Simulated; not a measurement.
## Geometry relaxation of Sn

Sn (1 atom in the cell), computed with DFT LDA, scalar-relativistic, plane waves, PAW, no spin polarisation.

The structure derives from an entry of the Crystallography Open Database. Figures and captions count atoms from 1; the log counts them from 0 in places.

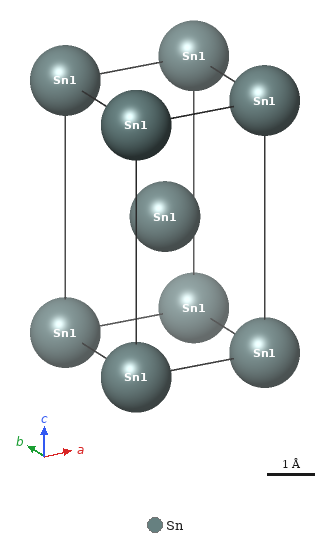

*The input geometry (spheres-only view of the cell 2 times as large as that of the calculation, set on its symmetry axes, seen at an oblique angle; atoms are numbered from 1 in the order of the input). An atom can appear more than once, as a periodic image.*

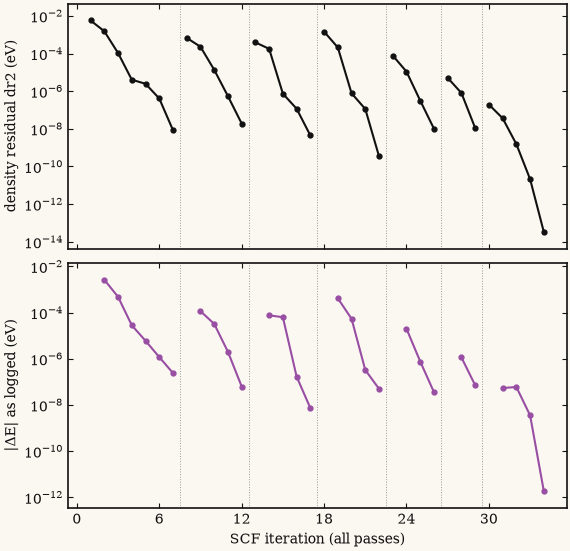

*Convergence of the self-consistent field: density residual dr2 and size of the energy change against the SCF iteration. The dotted lines part the SCF passes of the relaxation: geometry steps, rejected trials and re-solves on a re-selected basis.*

The 7 passes take 3 to 7 iterations each, 34 in all.

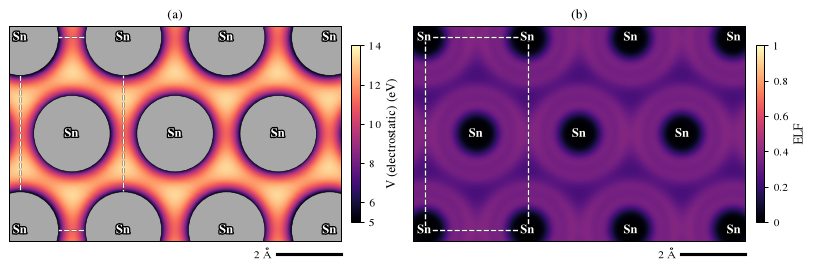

*(a) electrostatic potential (local pseudopotential plus Hartree) felt by an electron; (b) electron localisation function on the (011̄) plane of the conventional cell. Grey discs, where drawn, cover atomic cores.*

Atoms in the plane: Sn. Sn–Sn (3.20 Å): the ELF is about 0.35 at the midpoint, which marks nearly free electrons, as in a simple metal. Sn–Sn (3.39 Å): the ELF is about 0.30 at the midpoint; no shared electron pair. Outside the cores the potential energy rises away from the atoms and is highest about 1.9 Å from the nearest atoms; outside the discs it spans about 7 eV, and its zero is arbitrary. The plotted fields are those of the smooth pseudo-waves, so they aren't physical inside the PAW spheres.

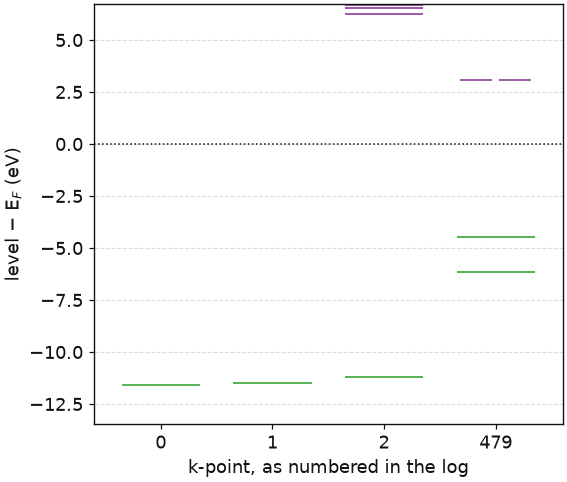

*Kohn–Sham levels near the Fermi level (dotted) at the few k-points that the log prints; levels within 0.02 eV of each other stand side by side.*

The system is metallic on the full mesh.

These pictures come from the run below.

## Input
```yaml
crystal:
  lattice:
    - [-1.59075, 1.59075, 2.91565]
    - [1.59075, -1.59075, 2.91565]
    - [1.59075, 1.59075, -2.91565]
  atoms:
    - { symbol: Sn, position: [0.0, 0.0, 0.0] }
basis:
  ecutwfc: 420
kpoints:
  mp_grid: { grid: [18, 18, 18] }
hamiltonian:
  xc: lda
scf:
  occupations: { method: gaussian, width: 0.1 }
output:
  forces: true
  stress: true
  eigenvalues: true
  write_density: true
  write_potential: true
  elf: true
  volumetric_format: npy
relax:
  adjacent_minimum: "off"
  f_tol: 0.005
  max_steps: 80
  cell: { stress_tol: 0.05 }
```

Launched with:
```bash
dft run input.yaml --threads 2 --pin off --max-ram 6144MiB --backend cpu --events-out ev --progress --plain --runs-dir out
```

## What the program printed
```
Engine: dft, x86_64-unknown-linux-gnu
Pseudopotentials: kind: paw
Pseudopotential: Sn, paw, valence charge 14, recommended cutoff 420 eV (normal), Sn.paw
Functional definition: SPW92
  exchange = slater_x
  correlation = pw_c
Crystal: 1 atoms, lattice volume = 29.512 Å³
Basis set: ecut = 420 eV, 581 PW (Γ)
Bands: 11, of which v1, the nominal top of the filled ones, is band 7 counted from 1 (6 counted from 0)
Symmetry: 16 space group operations
Space group: I4/mmm (ITA 139), of the structure as read, at distance tolerance 3.1e-5 Å
k-points: 480 of 5832
Non-local potential: Sn, projectors of the file, l = 0: 2, l = 1: 2, l = 2: 2, l = 3: 2
PAW form: soft (Blöchl's): semilocal exchange-correlation on the pseudo side does not see the compensation charge
PAW frozen core: Sn, regenerated for the run's functional, and the local potential with it (the file was generated under x = pbe(κ = 0.804, μ = 0.2195149727645171), c = pbe(β = 0.06672455060314922))
PAW one-centre angular grid: Sn, 590 points (default); XC on 64 Gauss nodes
Initial density: superposition of atomic densities (neutral atoms: chi_scale 0, normalization atom), corrected by the library's trained network
Initial wavefunctions: pseudopotential atomic-orbital guess
Functional: x = slater, c = lda
SCF iter   1: F=—  HF=-5879.397012 eV  |F-HF|=—  |Δ(HF+E_count)|=         —  Δρ=6.46e-3  dr2=5.68e-3  ethr=1.77e-3  ⟨swp⟩=5.0  Hψ=31293  notcnv=0
preconditioner: auto → Kerker (q_TF=auto, 2.409 Å⁻¹)  [metal: Δε(μ)=0.023 eV  Ē_g=22.701 eV  σ=0.100 eV  W_gap=0.13  n_scr=10 (ndim 8)  ℏωp=25.6 eV  f_vac=0.000  D(μ)=0.60/eV (n_scr^D=0)]
SCF iter   2: F=—  HF=-5879.394359 eV  |F-HF|=—  |Δ(HF+E_count)|=   2.65e-3  Δρ=3.20e-3  dr2=1.52e-3  ethr=4.06e-5  ⟨swp⟩=2.0  Hψ=10405  notcnv=0
SCF iter   3: F=—  HF=-5879.393879 eV  |F-HF|=—  |Δ(HF+E_count)|=   4.80e-4  Δρ=5.12e-4  dr2=1.06e-4  ethr=1.08e-5  ⟨swp⟩=2.5  Hψ=8482  notcnv=0
SCF iter   4: F=—  HF=-5879.393851 eV  |F-HF|=—  |Δ(HF+E_count)|=   2.81e-5  Δρ=1.53e-4  dr2=4.05e-6  ethr=7.59e-7  ⟨swp⟩=2.1  Hψ=8145  notcnv=0
SCF iter   5: F=—  HF=-5879.393845 eV  |F-HF|=—  |Δ(HF+E_count)|=   6.01e-6  Δρ=8.64e-5  dr2=2.47e-6  ethr=2.89e-8  ⟨swp⟩=2.0  Hψ=8566  notcnv=0
SCF iter   6: F=—  HF=-5879.393844 eV  |F-HF|=—  |Δ(HF+E_count)|=   1.18e-6  Δρ=3.41e-5  dr2=4.09e-7  ethr=1.77e-8  ⟨swp⟩=2.1  Hψ=8580  notcnv=0
SCF iter   7: F=-5879.393844 eV  HF=-5879.393844 eV  |F-HF|=9.21e-9  |Δ(HF+E_count)|=   2.40e-7  Δρ=5.07e-6  dr2=8.47e-9  ethr=7.14e-10  ⟨swp⟩=9.5  Hψ=36202  notcnv=0
SCF 1 converged in 7 iterations: F = -5879.393844 eV  dr2 = 8.47e-9
  greatest PAW one-centre occupation: 0.992 electrons in one spin orbital (limit 2), on the Sn atom at site 0 (counted from 0), in its partial waves of l = 2
relax step   1: F+E_penalty+E_count = -5879.39384393 eV  Δ(F+E_penalty+E_count) = +0.000e0 eV  max|allowed force component| = 0.000e0 eV/Å  Δτ_max = 0.0000 Å  P = -5.223 GPa  Ω = 29.512 Å³  (7 SCF iters, dr2 threshold 1.00e-7 eV, accepted)
Crystal: 1 atoms, lattice volume = 26.391 Å³
Basis set: ecut = 420 eV, 509 PW (Γ)
Initial density: handed on by an earlier stage of this run
Initial wavefunctions: those handed on with the density
iter 1 solved again at ethr=4.40e-6 eV; its pass at ethr=3.10e-3 eV (dr2=6.16e-4 eV) is discarded
SCF iter   1: F=—  HF=-5879.462196 eV  |F-HF|=—  |Δ(HF+E_count)|=         —  Δρ=1.70e-3  dr2=6.74e-4  ethr=4.40e-6  ⟨swp⟩=2.9  Hψ=51274  notcnv=0
preconditioner: auto → Kerker (q_TF=auto, 2.455 Å⁻¹)  [metal: Δε(μ)=0.019 eV  Ē_g=23.233 eV  σ=0.100 eV  W_gap=0.10  n_scr=10 (ndim 8)  ℏωp=27.0 eV  f_vac=0.000  D(μ)=0.60/eV (n_scr^D=0)]
SCF iter   2: F=—  HF=-5879.462082 eV  |F-HF|=—  |Δ(HF+E_count)|=   1.15e-4  Δρ=1.03e-3  dr2=2.29e-4  ethr=4.40e-6  ⟨swp⟩=2.0  Hψ=8490  notcnv=0
SCF iter   3: F=—  HF=-5879.462049 eV  |F-HF|=—  |Δ(HF+E_count)|=   3.24e-5  Δρ=2.25e-4  dr2=1.36e-5  ethr=1.64e-6  ⟨swp⟩=2.0  Hψ=8064  notcnv=0
SCF iter   4: F=—  HF=-5879.462047 eV  |F-HF|=—  |Δ(HF+E_count)|=   2.00e-6  Δρ=4.74e-5  dr2=5.42e-7  ethr=9.70e-8  ⟨swp⟩=2.0  Hψ=8144  notcnv=0
SCF iter   5: F=-5879.462047 eV  HF=-5879.462047 eV  |F-HF|=5.59e-9  |Δ(HF+E_count)|=   6.28e-8  Δρ=7.29e-6  dr2=1.91e-8  ethr=7.14e-10  ⟨swp⟩=8.8  Hψ=34311  notcnv=0
SCF 2 converged in 5 iterations: F = -5879.462047 eV  dr2 = 1.91e-8
relax step   2: F+E_penalty+E_count = -5879.46204721 eV  Δ(F+E_penalty+E_count) = -6.820e-2 eV  max|allowed force component| = 0.000e0 eV/Å  Δτ_max = 0.0000 Å  P = -0.694 GPa  Ω = 26.391 Å³  energy of the carried Pulay correction = +4.232e-4 eV  (5 SCF iters, dr2 threshold 1.00e-7 eV, accepted)
Crystal: 1 atoms, lattice volume = 25.640 Å³
Basis set: ecut = 420 eV, 501 PW (Γ)
iter 1 solved again at ethr=2.57e-6 eV; its pass at ethr=3.10e-3 eV (dr2=3.60e-4 eV) is discarded
SCF iter   1: F=—  HF=-5879.475287 eV  |F-HF|=—  |Δ(HF+E_count)|=         —  Δρ=1.04e-3  dr2=3.90e-4  ethr=2.57e-6  ⟨swp⟩=2.4  Hψ=49595  notcnv=0
preconditioner: auto → Kerker (q_TF=auto, 2.467 Å⁻¹)  [metal: Δε(μ)=0.011 eV  Ē_g=23.375 eV  σ=0.100 eV  W_gap=0.06  n_scr=10 (ndim 8)  ℏωp=27.4 eV  f_vac=0.000  D(μ)=0.59/eV (n_scr^D=0)]
SCF iter   2: F=—  HF=-5879.475210 eV  |F-HF|=—  |Δ(HF+E_count)|=   7.63e-5  Δρ=6.90e-4  dr2=1.77e-4  ethr=2.57e-6  ⟨swp⟩=1.0  Hψ=5280  notcnv=0
SCF iter   3: F=—  HF=-5879.475147 eV  |F-HF|=—  |Δ(HF+E_count)|=   6.29e-5  Δρ=6.26e-5  dr2=7.36e-7  ethr=1.26e-6  ⟨swp⟩=1.8  Hψ=5953  notcnv=0
SCF iter   4: F=—  HF=-5879.475147 eV  |F-HF|=—  |Δ(HF+E_count)|=   1.69e-7  Δρ=2.40e-5  dr2=1.17e-7  ethr=7.14e-10  ⟨swp⟩=10.2  Hψ=39747  notcnv=0
SCF iter   5: F=-5879.475147 eV  HF=-5879.475147 eV  |F-HF|=5.48e-10  |Δ(HF+E_count)|=   7.30e-9  Δρ=3.96e-6  dr2=4.43e-9  ethr=7.14e-10  ⟨swp⟩=7.2  Hψ=24776  notcnv=0
SCF 3 converged in 5 iterations: F = -5879.475147 eV  dr2 = 4.43e-9
relax step   3: F+E_penalty+E_count = -5879.47514726 eV  Δ(F+E_penalty+E_count) = -1.310e-2 eV  max|allowed force component| = 0.000e0 eV/Å  Δτ_max = 0.0000 Å  P = +0.622 GPa  Ω = 25.640 Å³  energy of the carried Pulay correction = +5.245e-4 eV  (5 SCF iters, dr2 threshold 1.00e-7 eV, accepted)
Crystal: 1 atoms, lattice volume = 25.288 Å³
iter 1 solved again at ethr=9.64e-6 eV; its pass at ethr=3.10e-3 eV (dr2=1.35e-3 eV) is discarded
SCF iter   1: F=—  HF=-5879.486457 eV  |F-HF|=—  |Δ(HF+E_count)|=         —  Δρ=2.18e-3  dr2=1.45e-3  ethr=9.64e-6  ⟨swp⟩=2.7  Hψ=49636  notcnv=0
preconditioner: auto → none  [metal: Δε(μ)=0.008 eV  Ē_g=23.411 eV  σ=0.100 eV  W_gap=0.04  n_scr=8 (ndim 8)  ℏωp=27.6 eV  f_vac=0.000  D(μ)=0.51/eV (n_scr^D=0)]
SCF iter   2: F=—  HF=-5879.486042 eV  |F-HF|=—  |Δ(HF+E_count)|=   4.15e-4  Δρ=8.84e-4  dr2=2.10e-4  ethr=9.64e-6  ⟨swp⟩=1.0  Hψ=5280  notcnv=0
SCF iter   3: F=—  HF=-5879.485988 eV  |F-HF|=—  |Δ(HF+E_count)|=   5.40e-5  Δρ=7.26e-5  dr2=7.71e-7  ethr=1.50e-6  ⟨swp⟩=1.7  Hψ=5753  notcnv=0
SCF iter   4: F=—  HF=-5879.485989 eV  |F-HF|=—  |Δ(HF+E_count)|=   3.25e-7  Δρ=2.58e-5  dr2=1.13e-7  ethr=7.14e-10  ⟨swp⟩=10.3  Hψ=40120  notcnv=0
SCF iter   5: F=-5879.485988 eV  HF=-5879.485988 eV  |F-HF|=6.09e-11  |Δ(HF+E_count)|=   4.98e-8  Δρ=1.61e-6  dr2=3.45e-10  ethr=7.14e-10  ⟨swp⟩=7.9  Hψ=30086  notcnv=0
SCF 4 converged in 5 iterations: F = -5879.485988 eV  dr2 = 3.45e-10
relax step   4: F+E_penalty+E_count = -5879.48598848 eV  Δ(F+E_penalty+E_count) = -1.084e-2 eV  max|allowed force component| = 0.000e0 eV/Å  Δτ_max = 0.0000 Å  P = +1.365 GPa  Ω = 25.288 Å³  energy of the carried Pulay correction = +5.607e-4 eV  (5 SCF iters, dr2 threshold 1.00e-7 eV, accepted)
Crystal: 1 atoms, lattice volume = 25.768 Å³
iter 1 solved again at ethr=4.75e-7 eV; its pass at ethr=3.10e-3 eV (dr2=6.65e-5 eV) is discarded
SCF iter   1: F=—  HF=-5879.488641 eV  |F-HF|=—  |Δ(HF+E_count)|=         —  Δρ=5.47e-4  dr2=7.79e-5  ethr=4.75e-7  ⟨swp⟩=2.6  Hψ=48729  notcnv=0
preconditioner: auto → none  [metal: Δε(μ)=0.033 eV  Ē_g=23.316 eV  σ=0.100 eV  W_gap=0.19  n_scr=8 (ndim 8)  ℏωp=27.4 eV  f_vac=0.000  D(μ)=0.51/eV (n_scr^D=0)]
SCF iter   2: F=—  HF=-5879.488621 eV  |F-HF|=—  |Δ(HF+E_count)|=   2.00e-5  Δρ=2.42e-4  dr2=1.09e-5  ethr=4.75e-7  ⟨swp⟩=2.0  Hψ=8556  notcnv=0
SCF iter   3: F=—  HF=-5879.488621 eV  |F-HF|=—  |Δ(HF+E_count)|=   7.59e-7  Δρ=4.07e-5  dr2=3.14e-7  ethr=7.79e-8  ⟨swp⟩=1.2  Hψ=5491  notcnv=0
SCF iter   4: F=-5879.488621 eV  HF=-5879.488621 eV  |F-HF|=1.75e-9  |Δ(HF+E_count)|=   3.57e-8  Δρ=7.92e-6  dr2=1.01e-8  ethr=7.14e-10  ⟨swp⟩=9.3  Hψ=38896  notcnv=0
SCF 5 converged in 4 iterations: F = -5879.488621 eV  dr2 = 1.01e-8
relax step   5: F+E_penalty+E_count = -5879.48862069 eV  Δ(F+E_penalty+E_count) = -2.632e-3 eV  max|allowed force component| = 0.000e0 eV/Å  Δτ_max = 0.0000 Å  P = +0.189 GPa  Ω = 25.768 Å³  energy of the carried Pulay correction = +4.861e-4 eV  (4 SCF iters, dr2 threshold 1.00e-7 eV, accepted)
Crystal: 1 atoms, lattice volume = 25.848 Å³
iter 1 solved again at ethr=3.79e-8 eV; its pass at ethr=3.10e-3 eV (dr2=5.30e-6 eV) is discarded
SCF iter   1: F=—  HF=-5879.488703 eV  |F-HF|=—  |Δ(HF+E_count)|=         —  Δρ=1.38e-4  dr2=5.07e-6  ethr=3.79e-8  ⟨swp⟩=3.0  Hψ=46964  notcnv=0
preconditioner: auto → none  [metal: Δε(μ)=0.039 eV  Ē_g=23.291 eV  σ=0.100 eV  W_gap=0.22  n_scr=8 (ndim 8)  ℏωp=27.3 eV  f_vac=0.000  D(μ)=0.52/eV (n_scr^D=0)]
SCF iter   2: F=—  HF=-5879.488702 eV  |F-HF|=—  |Δ(HF+E_count)|=   1.14e-6  Δρ=6.13e-5  dr2=7.95e-7  ethr=3.62e-8  ⟨swp⟩=1.4  Hψ=6083  notcnv=0
SCF iter   3: F=-5879.488702 eV  HF=-5879.488702 eV  |F-HF|=4.11e-9  |Δ(HF+E_count)|=   7.13e-8  Δρ=7.52e-6  dr2=1.10e-8  ethr=7.14e-10  ⟨swp⟩=6.4  Hψ=29614  notcnv=0
SCF 6 converged in 3 iterations: F = -5879.488702 eV  dr2 = 1.10e-8
relax step   6: F+E_penalty+E_count = -5879.48870180 eV  Δ(F+E_penalty+E_count) = -8.110e-5 eV  max|allowed force component| = 0.000e0 eV/Å  Δτ_max = 0.0000 Å  P = +0.002 GPa  Ω = 25.848 Å³  energy of the carried Pulay correction = +4.732e-4 eV  (3 SCF iters, dr2 threshold 1.00e-7 eV, accepted)
Initial wavefunctions: pseudopotential atomic-orbital guess (no wavefunctions were taken with the density)
iter 1 solved again at ethr=2.57e-7 eV; its pass at ethr=3.10e-3 eV (dr2=3.59e-5 eV) is discarded
SCF iter   1: F=—  HF=-5879.488379 eV  |F-HF|=—  |Δ(HF+E_count)|=         —  Δρ=6.80e-5  dr2=1.95e-7  ethr=2.57e-7  ⟨swp⟩=2.6  Hψ=43609  notcnv=0
preconditioner: auto → none  [metal: Δε(μ)=0.039 eV  Ē_g=23.290 eV  σ=0.100 eV  W_gap=0.22  n_scr=8 (ndim 8)  ℏωp=27.3 eV  f_vac=0.000  D(μ)=0.52/eV (n_scr^D=0)]
SCF iter   2: F=—  HF=-5879.488379 eV  |F-HF|=—  |Δ(HF+E_count)|=   5.40e-8  Δρ=3.15e-5  dr2=3.64e-8  ethr=1.39e-9  ⟨swp⟩=2.0  Hψ=8512  notcnv=0
SCF iter   3: F=—  HF=-5879.488380 eV  |F-HF|=—  |Δ(HF+E_count)|=   5.98e-8  Δρ=6.86e-6  dr2=1.53e-9  ethr=2.60e-10  ⟨swp⟩=1.8  Hψ=6411  notcnv=0
SCF iter   4: F=—  HF=-5879.488380 eV  |F-HF|=—  |Δ(HF+E_count)|=   3.52e-9  Δρ=4.71e-7  dr2=2.11e-11  ethr=1.09e-11  ⟨swp⟩=2.5  Hψ=8701  notcnv=0
SCF iter   5: F=-5879.488380 eV  HF=-5879.488380 eV  |F-HF|=1.82e-12  |Δ(HF+E_count)|=  1.82e-12  Δρ=1.42e-8  dr2=3.30e-14  ethr=1.00e-12  ⟨swp⟩=5.0  Hψ=18297  notcnv=0
SCF 7 converged in 5 iterations: F = -5879.488380 eV  dr2 = 3.30e-14
relax step   7: F+E_penalty+E_count = -5879.48837951 eV  Δ(F+E_penalty+E_count) = +3.223e-4 eV  max|allowed force component| = 0.000e0 eV/Å  Δτ_max = 0.0000 Å  P = +0.003 GPa  Ω = 25.848 Å³  stress off target by 4.19e-2 GPa  SCF on the basis re-selected at this cell (its energy is not comparable with the rows above)  (5 SCF iters)
basis re-selected at this cell: Δ(F+E_penalty+E_count) = +3.223e-4 eV, ΔP = +0.001 GPa vs the last step (what re-selecting the basis moved, of the pressure what is left beyond the Pulay correction that the steps carried, after the strain that the cell walked since its last selection, with what the two solves' SCF thresholds leave and, on support functions, any second-order correction that the steps lacked; it is no measure of the basis error at this ecutwfc). The dense FFT grid was sized anew with the basis: this SCF ran on 24×24×24 points, the steps before it on 25×25×25, so part of this shift can come from that change (see relax.cell in the input reference). This SCF's stress stands 4.19e-2 GPa from its target on what of the cell is left free (relax.cell.stress_tol is 5.00e-2 GPa) and its largest allowed force component is 0.00e0 eV/Å (relax.f_tol is 5.00e-3 eV/Å): within both
SCF converged after 5 iterations
Free energy (F): -5879.488380 eV
Harris-Foulkes:  -5879.488380 eV  (|F-HF|=1.82e-12)
Internal energy: -5879.485762 eV  (E = F + TS)
E sigma→0 (E₀):  -5879.487071 eV
Entropy (-TS):   -0.002618 eV (-2.618 meV/atom)
Fermi energy:    11.381209 eV
--- Per-component energies (eV) ---
  E_band       = -74.493622
  E_kinetic    = 187.916417
  E_local      = -794.651599  (includes V_loc(G=0)·N_el)
  E_nonlocal   = -28.352659
  E_hartree    = 506.163223
  E_xc         = -379.900066
  E_vxc        = -99.573229  (∫ρ·V_xc dr)
  E_paw        = -3993.038750  (= ΣΔE_a)
  E_vpaw       = -352.158997  (= ΣTr[D̂ρ^β])
  E_aug_tail   = -0.000000  (compensation charges beyond the density's cutoff)
  E_ewald      = -1378.047228
  E_core_change = 0.424898  (= ΣΔE_core)
  E_smearing   = -0.002618  (= −TS)
  E_closure    = 0.000000  (closes the sum)
  Σ components = -5879.488380   (vs F -5879.488380, Δ=0.00e0)
--- Forces (eV/Å), atoms counted from 1 ---
  atom   1  Sn    -0.00000000     0.00000000    -0.00000000
  max |Σ_I F_I| component: 1.58e-30 eV/Å
--- Stress (GPa, compression-positive) ---
        0.025780       0.000000      -0.000000
        0.000000       0.025780       0.000000
        0.000000       0.000000      -0.041861
  P = ⅓ Tr σ = 0.0032 GPa (0.032 kbar)
--- Band table (eV; the first three rows and the last of 480) ---
  k-point 0: bands = ["-10.2191", "-10.1180", "-10.1180", "-10.1084", "-10.0144", "-0.2208", "19.3144", "19.3144", "19.3236", "22.2484", "23.3258"]
  k-point 1: bands = ["-10.2099", "-10.1217", "-10.1142", "-10.1054", "-10.0179", "-0.1259", "18.7420", "18.8833", "18.9485", "21.5366", "24.0203"]
  k-point 2: bands = ["-10.1834", "-10.1324", "-10.1030", "-10.0976", "-10.0275", "0.1592", "17.6057", "17.9282", "18.0808", "20.5111", "24.4778"]
  k-point 479: bands = ["-10.2934", "-10.1915", "-9.9656", "-9.9561", "-9.9561", "5.2237", "6.9218", "14.4435", "14.4435", "18.1614", "18.1662"]
--- Relaxed structure (6 steps of the walk, 6 accepted, 1 SCFs on fresh bases) ---
  F+E_penalty+E_count = -5879.48837951 eV   max|allowed force component| = 0.000e0 eV/Å   (the final SCF, on the basis selected at the relaxed cell)
  cell:  # Å, volume = 25.8482 Å³
    - [-1.5995749339051824, 1.5995749339051824, 2.525583668196377]
    - [1.5995749339051824, -1.5995749339051824, 2.525583668196377]
    - [1.5995749339051824, 1.5995749339051824, -2.525583668196377]
  atoms:
    - { symbol: Sn, position: [0.0, 0.0, 0.0] }
```

## Trajectory as extended XYZ (Å, eV, eV/Å), 7 frames, from step=1 to step=7
```
1
Lattice="-1.5908 1.5908 2.9156 1.5908 -1.5908 2.9156 1.5908 1.5908 -2.9156" Properties=species:S:1:pos:R:3:forces:R:3 step=1 energy=-5879.39384 pressure_GPa=-5.22
Sn    0.0000    0.0000    0.0000    0.0000   0.0000   0.0000
1
Lattice="-1.5423 1.5423 2.7735 1.5423 -1.5423 2.7735 1.5423 1.5423 -2.7735" Properties=species:S:1:pos:R:3:forces:R:3 step=2 energy=-5879.46205 pressure_GPa=-0.69
Sn    0.0000    0.0000    0.0000    0.0000   0.0000   0.0000
1
Lattice="-1.5475 1.5475 2.6767 1.5475 -1.5475 2.6767 1.5475 1.5475 -2.6767" Properties=species:S:1:pos:R:3:forces:R:3 step=3 energy=-5879.47515 pressure_GPa=0.62
Sn    0.0000    0.0000    0.0000    0.0000   0.0000   0.0000
1
Lattice="-1.5796 1.5796 2.5338 1.5796 -1.5796 2.5338 1.5796 1.5796 -2.5338" Properties=species:S:1:pos:R:3:forces:R:3 step=4 energy=-5879.48599 pressure_GPa=1.36
Sn    0.0000    0.0000    0.0000    0.0000   0.0000   0.0000
1
Lattice="-1.5957 1.5957 2.5299 1.5957 -1.5957 2.5299 1.5957 1.5957 -2.5299" Properties=species:S:1:pos:R:3:forces:R:3 step=5 energy=-5879.48862 pressure_GPa=0.19
Sn    0.0000    0.0000    0.0000    0.0000   0.0000   0.0000
1
Lattice="-1.5996 1.5996 2.5256 1.5996 -1.5996 2.5256 1.5996 1.5996 -2.5256" Properties=species:S:1:pos:R:3:forces:R:3 step=6 energy=-5879.48870 pressure_GPa=0.00
Sn    0.0000    0.0000    0.0000    0.0000   0.0000   0.0000
1
Lattice="-1.5996 1.5996 2.5256 1.5996 -1.5996 2.5256 1.5996 1.5996 -2.5256" Properties=species:S:1:pos:R:3:forces:R:3 step=7 energy=-5879.48838 pressure_GPa=0.00
Sn    0.0000    0.0000    0.0000    0.0000   0.0000   0.0000
```

## Results in brief

- outcome: converged
- space group (tolerance 0.01 Å): I4/mmm (139)
- electrons treated: 14
- free energy: −5879.4884 eV
- Fermi energy: 11.381 eV
- gap on the k-point mesh: none (metallic)
- pressure: 0.00 GPa
- final volume: 25.85 Å³
- largest force (length of the vector) at the end: under 0.001 eV/Å
- final cell: a = 3.391 Å, b = 3.391 Å, c = 3.391 Å, α = 123.70°, β = 123.70°, γ = 83.70°
- hardware: 2 threads of Intel Xeon (Granite Rapids), 32 GiB of memory available, shared host
- wall time: 17 s (CPU time 33 s)
- peak memory: 0.53 GiB
